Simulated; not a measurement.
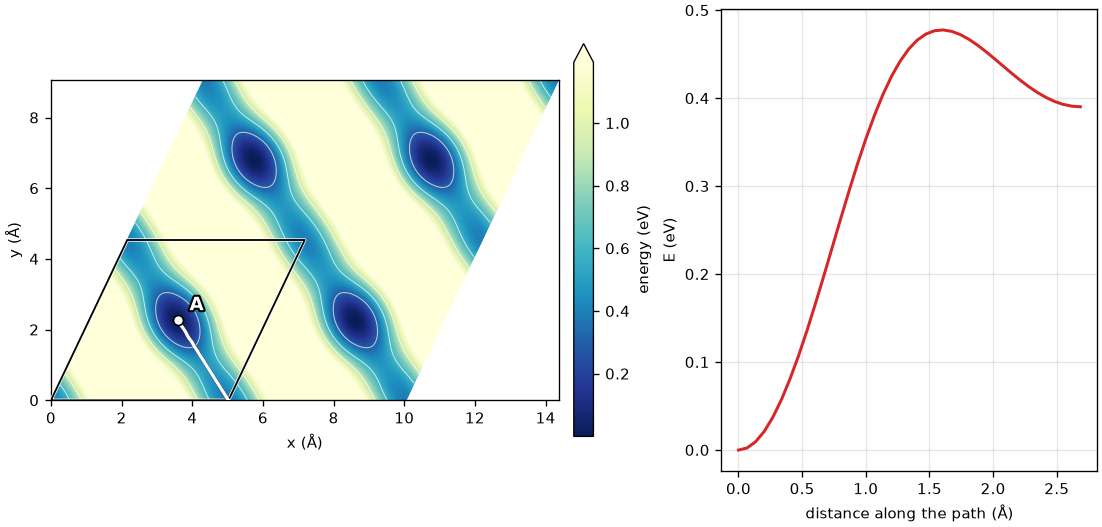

O on a TiAl₃(110) slab cut from the I4/mmm phase, its upper half relaxed before the scan (8 atoms of substrate and one adsorbate in a 1 × 1 cell). 
- O is moved over the surface cell at a fixed height above a rigid substrate; the origin of the map has the adsorbate above Al8; the height is held at 2.20 Å.
- Places are given modulo a cell vector. The map is drawn in real space over the plane of the surface.
- Grid: 6 × 6 points; 13 points were computed and 23 follow by symmetry.
- Energies: eV, counted from the lowest grid point.
- The runs have no spin polarisation, so an open-shell adsorbate far from the surface lies too high. With one adsorbate in each 1 × 1 cell, its nearest image is 5.0 Å away, so neighbouring adsorbates interact. At a fixed height the lowest place need not be the adsorption site.
- Computed with DFT PBE+D3(BJ), scalar-relativistic, plane waves, PAW. Settings: cutoff 420 eV, k-mesh 6×6×1, gaussian smearing 0.1 eV, no spin polarisation.

The picture shows a smooth colour map with a few white contour lines, a line along the lowest path, the outline of one cell of the 2 × 2 shown, one colour for all values above the top of the scale, the energy along the path at the right, the start A. Between grid points the surface is interpolated.

**Describe the path and its barrier.**

The easiest path leads from the well at the top site over a surface Ti atom, (3/6, 3/6) of the cell vectors to the well at the top site over a surface Al atom, (0/6, 0/6) of the cell vectors, about 0.39 eV higher. Its highest point lies about 0.48 eV above the bottom of the first well on the interpolated surface, at about (0.80, 0.20) of the cell vectors. Seen from the upper well the barrier is about 0.087 eV. This is the barrier on the constrained surface; relaxing the other coordinates would change it.

PAW datasets: the set soft_1.

A run of the calculation behind this (9 atoms in its input) took 6.5 min on one thread of Arm Neoverse V2. The command was `dft run input.yaml --threads 1 --pin off --max-ram 3072MiB --backend cpu --events-out ev --progress --plain --runs-dir out`. The host was shared, so the time is rough. The program was a development build.
